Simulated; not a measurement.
Here is a crystal structure:

```
Se In
1.0
     4.00585    0.00000    0.00000
    -2.00293    3.46917    0.00000
     0.00000    0.00000   37.33648
Se In
6 6
Cartesian
  2.0029 1.1564 7.5000
  2.0029 1.1564 12.8343
  0.0000 2.3128 16.0011
  0.0000 2.3128 21.3354
  2.0029 1.1564 24.5022
  2.0029 1.1564 29.8365
  0.0000 2.3128 8.7788
  0.0000 2.3128 11.5555
  2.0029 1.1564 17.2799
  2.0029 1.1564 20.0565
  0.0000 2.3128 25.7810
  0.0000 2.3128 28.5576
```

Characterise the structure given above.

The formula is InSe. The cell comprises 6 formula units: 6 In, 6 Se. Se is coordinated by three In in a trigonal pyramidal arrangement at 2.64 Å. Each In atom has three Se and one In in a distorted tetrahedral arrangement (2.64 Å to Se, 2.78 Å to In) around it. The contacts within bonding distance build InSe layers parallel to (001).

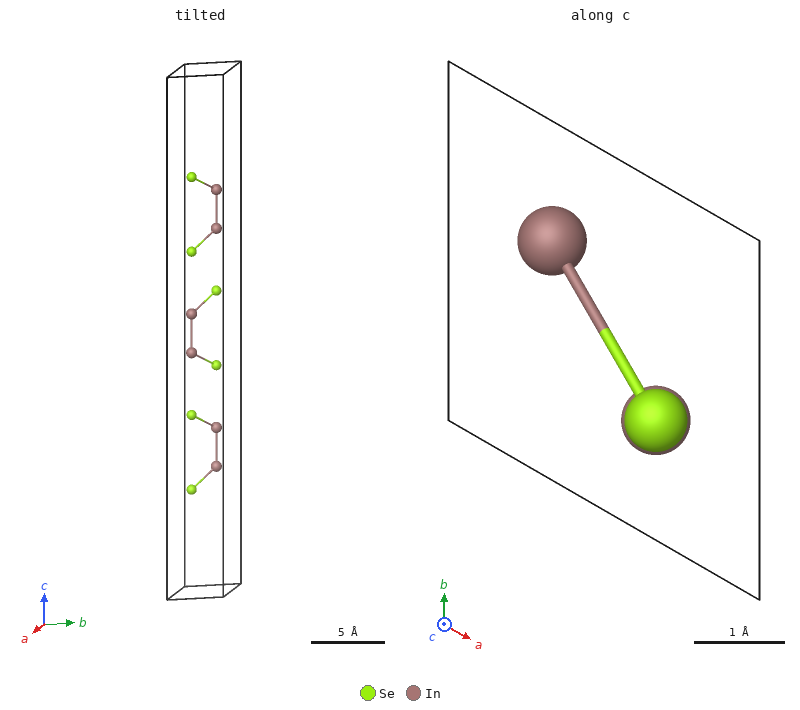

Ball-and-stick representation of a periodic structure, projected slightly off an axis and along the c axis. The parallelepiped is the simulation cell. Colours: indium brown, selenium green.

The starting point was a structure based on an entry of the Crystallography Open Database, from which, or from its relaxed cell, a slab was cut. The atoms were relaxed in a fixed cell with DFT PBEsol, scalar-relativistic, plane waves, PAW.

The PBEsol relaxation behind this (12 atoms in its input) took 5.2 min (wall time) on one thread of AMD EPYC 7R43 (Zen 3), with a peak memory of 1 GiB. The command was `dft run input.yaml --threads 1 --pin off --max-ram 2560MiB --backend cpu --events-out ev --progress --plain --runs-dir out`. The host was shared, so the time is rough. The program was a development build.
